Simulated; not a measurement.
Sb

The calculation's input:

```
crystal:
  lattice:
    - [3.03081496, 0.0, 0.0]
    - [0.0, 3.03081496, 0.0]
    - [0.0, 0.0, 3.03081496]
  atoms:
    - { symbol: Sb, position: [0.0, 0.0, 0.0] }
basis:
  ecutwfc: 420
kpoints:
  mp_grid: { grid: [14, 14, 14] }
hamiltonian:
  xc: pbesol
scf:
  occupations: { method: gaussian, width: 0.1 }
output:
  forces: true
  stress: true
  eigenvalues: true
  write_density: true
  write_potential: true
  elf: true
  volumetric_format: npy
```

Run with:

```sh
dft run input.yaml --threads 1 --pin off --max-ram 2560MiB --backend cpu --events-out ev --progress --plain --runs-dir out
```

Below, planes, directions and counts refer to the conventional cell (a = 3.03 Å, b = 3.03 Å, c = 3.03 Å, α = 90.00°, β = 90.00°, γ = 90.00°).

Space group Pm-3m; changed on purpose from its base cell (volume × 0.97); computed without spin polarisation.

Theory: DFT PBEsol, scalar-relativistic, plane waves, PAW.

What will maps of the valence pseudo-density and electron localisation function show?

Answer. Sb–Sb (3.03 Å): ρ is about 0.28 e/Å³ halfway; the ELF reaches about 0.55 near the midpoint.

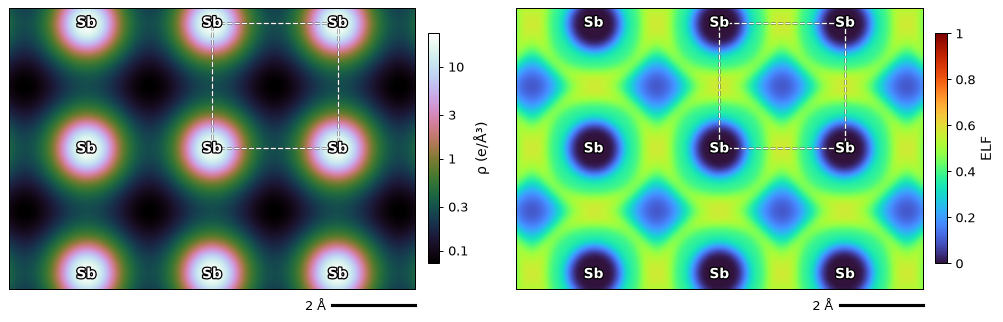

Computed valence pseudo-density and electron localisation function on the (001) plane of the conventional cell, in this order. 

Core electrons are frozen (PAW), and the valence fields are smoothed inside the atomic spheres.

A run of the PBEsol single point behind this took 11 s of wall time on one thread of Intel Xeon at 2.5 GHz (Skylake/Cascade Lake), with a peak memory of 0.34 GiB. The host was shared, and the program was a development build.
